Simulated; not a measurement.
## Single-point calculation, with input and output: TiAl3

- system: TiAl3 (4 atoms in the cell)
- method: DFT PBE, scalar-relativistic, plane waves, PAW, no spin polarisation

The structure was made by swapping elements on the sites of another compound; it need not be a known phase. It belongs to a series of runs on one base structure; here: Sc -> Ti on all its sites. Figures and captions count atoms from 1; the log counts them from 0 in places.

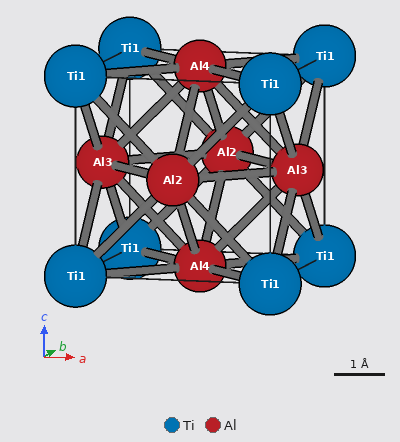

Figure 1. The input geometry (ball-and-stick view of the cell of the calculation, seen slightly off an axis; atoms are numbered from 1 in the order of the input).

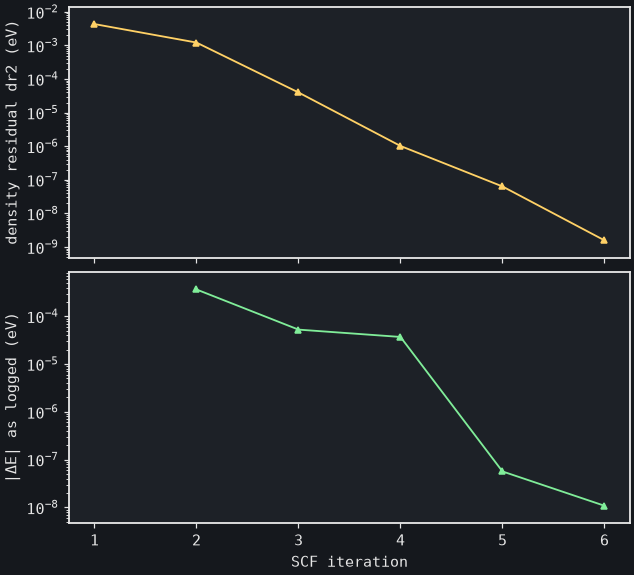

Figure 2. Convergence of the self-consistent field: density residual dr2 and size of the energy change against the SCF iteration. The residual falls at every step.

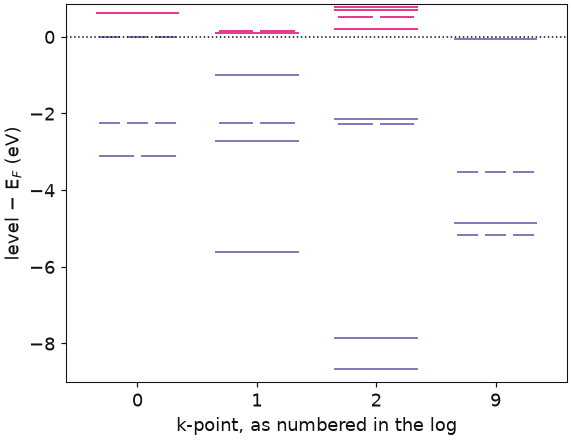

Figure 3. Kohn–Sham levels near the Fermi level (dotted) at the few k-points that the log prints; levels within 0.02 eV of each other stand side by side. The system is metallic on the full mesh.

These pictures come from the run below.

### The input
```yaml
crystal:
  lattice:
    - [4.0533639932, 0.0, 0.0]
    - [0.0, 4.0533639932, 0.0]
    - [0.0, 0.0, 4.0533639932]
  atoms:
    - { symbol: Ti, position: [0.0, 0.0, 0.0] }
    - { symbol: Al, position: [0.5, 0.0, 0.5] }
    - { symbol: Al, position: [0.0, 0.5, 0.5] }
    - { symbol: Al, position: [0.5, 0.5, 0.0] }
basis:
  ecutwfc: 420
kpoints:
  mp_grid: { grid: [4, 4, 4] }
hamiltonian:
  xc: pbe
scf:
  occupations: { method: gaussian, width: 0.1 }
output:
  forces: true
  stress: true
  eigenvalues: true
```

Launch command:
```bash
dft run input.yaml --threads 1 --pin off --max-ram 2560MiB --backend cpu --events-out ev --progress --plain --runs-dir out
```

### The program's output
```
Engine: dft, x86_64-unknown-linux-gnu
Pseudopotentials: kind: paw
Pseudopotential: Ti, paw, valence charge 12, recommended cutoff 420 eV (normal), Ti.paw
Pseudopotential: Al, paw, valence charge 3, recommended cutoff 420 eV (normal), Al.paw
Functional definition: PBE
  parameter kappa = 0.804
  parameter beta = 0.06672455060314922
  exchange = pbe_x(kappa = kappa, mu = beta*pi^2/3)
  correlation = pbe_c(beta = beta)
Crystal: 4 atoms, lattice volume = 66.596 Å³
Basis set: ecut = 420 eV, 1309 PW (Γ), exchange–correlation on 60×60×60 points (8 copies of the dense FFT grid, shifted against one another)
Bands: 15, of which v1, the nominal top of the filled ones, is band 11 counted from 1 (10 counted from 0)
Symmetry: 48 space group operations
Space group: Pm-3m (ITA 221), of the structure as read, at distance tolerance 4.1e-5 Å
k-points: 10 of 64
Non-local potential: Ti, projectors of the file, l = 0: 3, l = 1: 2, l = 2: 3, l = 3: 1
Non-local potential: Al, projectors of the file, l = 0: 2, l = 1: 2, l = 2: 1
PAW form: soft (Blöchl's): semilocal exchange-correlation on the pseudo side does not see the compensation charge
PAW one-centre angular grid: Ti, 590 points (default); XC on 64 Gauss nodes
PAW one-centre angular grid: Al, 110 points (default); XC on 64 Gauss nodes
Initial density: superposition of atomic densities (neutral atoms: chi_scale 0, normalization atom), corrected by the library's trained network
Initial wavefunctions: pseudopotential atomic-orbital guess
Functional: x = pbe(κ = 0.804, μ = 0.2195149727645171), c = pbe(β = 0.06672455060314922)
SCF iter   1: F=—  HF=-4113.631271 eV  |F-HF|=—  |Δ(HF+E_count)|=         —  Δρ=2.07e-3  dr2=4.33e-3  ethr=1.77e-3  ⟨swp⟩=5.4  Hψ=843  notcnv=0
preconditioner: auto → Kerker (q_TF=auto, 2.251 Å⁻¹)  [metal: Δε(μ)=0.103 eV  Ē_g=5.226 eV  σ=0.100 eV  W_gap=0.44  n_scr=18 (ndim 8)  ℏωp=16.4 eV  f_vac=0.000  D(μ)=2.23/eV (n_scr^D=18)]
SCF iter   2: F=—  HF=-4113.630906 eV  |F-HF|=—  |Δ(HF+E_count)|=   3.65e-4  Δρ=1.16e-3  dr2=1.22e-3  ethr=2.06e-5  ⟨swp⟩=1.1  Hψ=231  notcnv=0
SCF iter   3: F=—  HF=-4113.630853 eV  |F-HF|=—  |Δ(HF+E_count)|=   5.27e-5  Δρ=1.93e-4  dr2=3.99e-5  ethr=5.79e-6  ⟨swp⟩=2.5  Hψ=216  notcnv=0
SCF iter   4: F=—  HF=-4113.630816 eV  |F-HF|=—  |Δ(HF+E_count)|=   3.70e-5  Δρ=4.52e-5  dr2=1.02e-6  ethr=1.90e-7  ⟨swp⟩=2.3  Hψ=187  notcnv=0
iter 5 did not close the SCF: its close was put off for the readings that it lacked (scf_convergence_deferred on its scf_iter line)
SCF iter   5: F=-4113.630816 eV  HF=-4113.630816 eV  |F-HF|=2.94e-8  |Δ(HF+E_count)|=   5.65e-8  Δρ=9.22e-6  dr2=6.36e-8  ethr=4.87e-9  ⟨swp⟩=2.7  Hψ=235  notcnv=0
SCF iter   6: F=-4113.630816 eV  HF=-4113.630816 eV  |F-HF|=5.64e-10  |Δ(HF+E_count)|=   1.08e-8  Δρ=1.48e-6  dr2=1.58e-9  ethr=3.03e-10  ⟨swp⟩=2.3  Hψ=503  notcnv=0
SCF 1 converged in 6 iterations: F = -4113.630816 eV  dr2 = 1.58e-9
  greatest PAW one-centre occupation: 0.999 electrons in one spin orbital (limit 2), on the Ti atom at site 0 (counted from 0), in its partial waves of l = 0
SCF converged after 6 iterations
Free energy (F): -4113.630816 eV
Harris-Foulkes:  -4113.630816 eV  (|F-HF|=5.64e-10)
Internal energy: -4113.619471 eV  (E = F + TS)
E sigma→0 (E₀):  -4113.625144 eV
Entropy (-TS):   -0.011345 eV (-2.836 meV/atom)
Fermi energy:    9.753787 eV
--- Per-component energies (eV) ---
  E_band       = -163.755968
  E_kinetic    = 340.554981
  E_local      = -1219.190747  (includes V_loc(G=0)·N_el)
  E_nonlocal   = 39.812758
  E_hartree    = 533.335467
  E_xc         = -216.576371
  E_vxc        = -208.729126  (∫ρ·V_xc dr)
  E_paw        = -2450.382903  (= ΣΔE_a)
  E_vpaw       = -182.875444  (= ΣTr[D̂ρ^β])
  E_aug_tail   = 0.000118  (compensation charges beyond the density's cutoff)
  E_ewald      = -1141.172774
  E_smearing   = -0.011345  (= −TS)
  E_closure    = -0.000000  (closes the sum)
  Σ components = -4113.630816   (vs F -4113.630816, Δ=0.00e0)
--- Forces (eV/Å), atoms counted from 1 ---
  atom   1  Ti    -0.00000000     0.00000000     0.00000000
  atom   2  Al    -0.00000000    -0.00000000     0.00000000
  atom   3  Al     0.00000000     0.00000000     0.00000000
  atom   4  Al    -0.00000000     0.00000000     0.00000000
  max |Σ_I F_I| component: 9.86e-32 eV/Å
--- Stress (GPa, compression-positive) ---
       -5.071205       0.000000       0.000000
        0.000000      -5.071205       0.000000
        0.000000       0.000000      -5.071205
  P = ⅓ Tr σ = -5.0712 GPa (-50.712 kbar)
--- Band table (eV; the first three rows and the last of 10) ---
  k-point 0: bands = ["-47.5074", "-23.7950", "-23.7950", "-23.7950", "-0.7954", "6.6496", "6.6496", "7.5016", "7.5016", "7.5016", "9.7526", "9.7526", "9.7526", "10.3685", "13.1686"]
  k-point 1: bands = ["-47.5072", "-23.8020", "-23.7945", "-23.7945", "-0.2265", "4.1482", "7.0373", "7.5005", "7.5005", "8.7580", "9.8557", "9.9033", "9.9033", "11.5807", "11.7924"]
  k-point 2: bands = ["-47.5069", "-23.8091", "-23.7940", "-23.7940", "1.1013", "1.8975", "7.4795", "7.4795", "7.6112", "9.9656", "10.2745", "10.2745", "10.4632", "10.5233", "10.6558"]
  k-point 9: bands = ["-47.5060", "-23.8057", "-23.8057", "-23.8057", "4.5941", "4.5941", "4.5941", "4.9044", "6.2246", "6.2246", "6.2246", "9.7040", "10.7079", "10.7079", "12.0725"]
```

### Key numbers

- outcome: converged
- space group (tolerance 0.01 Å): Pm-3m (221)
- electrons treated: 21
- free energy: −4113.6308 eV
- Fermi energy: 9.754 eV
- gap on the k-point mesh: none (metallic)
- pressure: −5.07 GPa
- largest force (length of the vector): under 0.001 eV/Å
- hardware: 1 thread of Oxide Virtual Turin-like (Zen 5), 32 GiB of memory available, shared host
- wall time: 1.2 s
- peak memory: 0.34 GiB

### Remarks

The cell is under a tension of 5.1 GPa at this level, so it is not at its volume of zero pressure.
